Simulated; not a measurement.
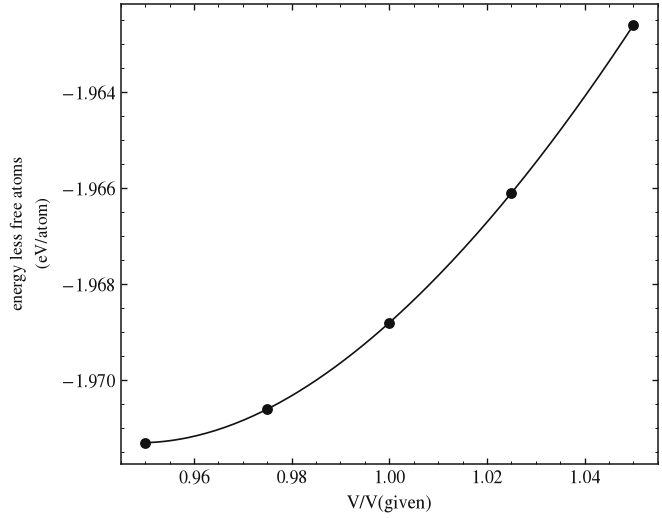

The picture above shows the energy less free atoms against V/V(given).

Method: periodic Kohn-Sham DFT of a crystal at fixed atoms, scaled to the stated factor times the given cell; pressure positive in compression, energy less spherical unpolarised free atoms. Level: PBEsol.

> For which of these solids was it computed?
A. Li, Fm-3m (No. 225), 21.4 Å³/atom
B. TaN, P-6m2 (No. 187), 10.8 Å³/atom
C. LiPd, P-6m2 (No. 187), 13.8 Å³/atom

A, Li: energy less free atoms from −1.9713 eV/atom to −1.9626 eV/atom. The others give: LiPd, energy less free atoms from −3.6124 eV/atom to −3.5891 eV/atom, V0 13.46 Å³/atom, B0 94.8 GPa; TaN, energy less free atoms from −10.8711 eV/atom to −10.8149 eV/atom, V0 10.63 Å³/atom, B0 360 GPa.

For Li, limits of the calculation: the volumes run don't bracket the minimum of the energy, so any equilibrium value is extrapolated.

For LiPd, limits of the calculation: the atomic fractions, and in a volume scan the shape, are frozen while scaling, which makes layered, chain and framework solids too stiff.

For TaN, limits of the calculation: no spin-orbit coupling on heavy atoms; the atomic fractions, and in a volume scan the shape, are frozen while scaling, which makes layered, chain and framework solids too stiff.

Run times: 19 timed runs behind this took 1.3 to 56 s of wall time each (median 42 s), on one thread of Arm Neoverse V1 or Arm Neoverse V2. Launch command: `dft run input.yaml --threads 1 --pin off --max-ram 3072MiB --backend cpu --events-out ev --progress --plain --runs-dir out`. The hosts were shared, so the times are rough. The program was a development build.
